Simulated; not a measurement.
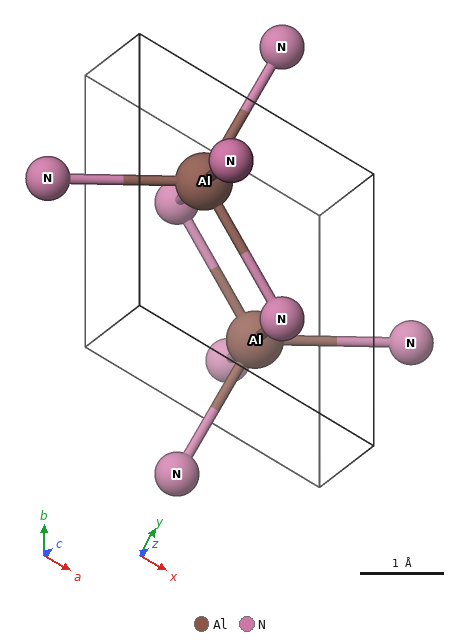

A scan of a crystal of AlN (P6_3/mmc): the cell is strained along x alone, with the atoms kept at their fractional coordinates. x, y and z are the Cartesian axes of the input. The picture shows the reference cell. Style: ball-and-stick. Shown: the cell of the calculation, along the c axis, with a slight tilt.

Theory: DFT LDA, scalar-relativistic, plane waves, PAW. Set-up: plane-wave cutoff 420 eV; k-point mesh 9 × 9 × 6; occupations gaussian; smearing width 0.05 eV; no spin polarisation. Energies (free energies at the smearing named) are counted from the cell as listed in its source, which wasn't relaxed.

```xyz
4
Lattice="3.3121 0.0000 0.0000 -1.6561 2.8684 0.0000 0.0000 0.0000 4.1876" Properties=species:S:1:pos:R:3 pbc="T T T"
Al    0.0000    1.9123    3.1407
Al    1.6561    0.9561    1.0469
N     0.0000    1.9123    1.0469
N     1.6561    0.9561    3.1407
```

Give the energy at each point (the strain: −0.0200, −0.0150, −0.0100, −0.0050, 0.0000, 0.0050, 0.0100, 0.0150, 0.0175, 0.0200).

Answer.
```tsv
strain	ΔE (meV/atom)
−0.0200	−5.3
−0.0150	−5.0
−0.0100	−4.0
−0.0050	−2.3
0.0000	0.0
0.0050	3.0
0.0100	6.6
0.0150	10.8
0.0175	13.1
0.0200	15.5
```

The lowest computed point lies at the strain −0.02 (−5.3 meV/atom). At the ends of the scan the energy is −5.3 meV/atom (−0.02) and 15.5 meV/atom (0.02). The unrelaxed reference is under a pressure of −8.7 GPa, which tilts the curve. The distortion takes the space group from P6_3/mmc to Cmcm. At the strain −0.02 the cell of the drawing goes a 3.312 → 3.246 Å, b 3.312 → 3.296 Å, γ 120.0° → 119.5°.

The computed profile:

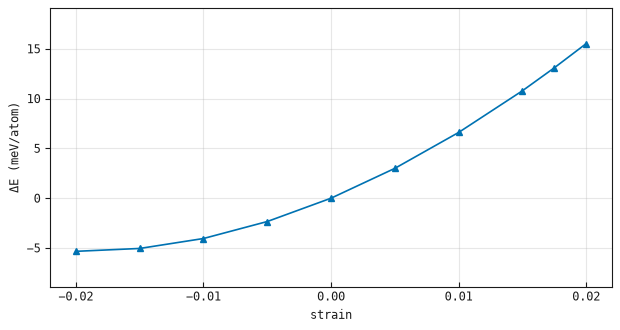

Cost: 10 of the runs behind this (LDA single point; inputs of 4 atoms) needed 1.6 to 3.4 s of wall time each (median 2.7 s), on one thread (processor not recorded). The program was a development build.
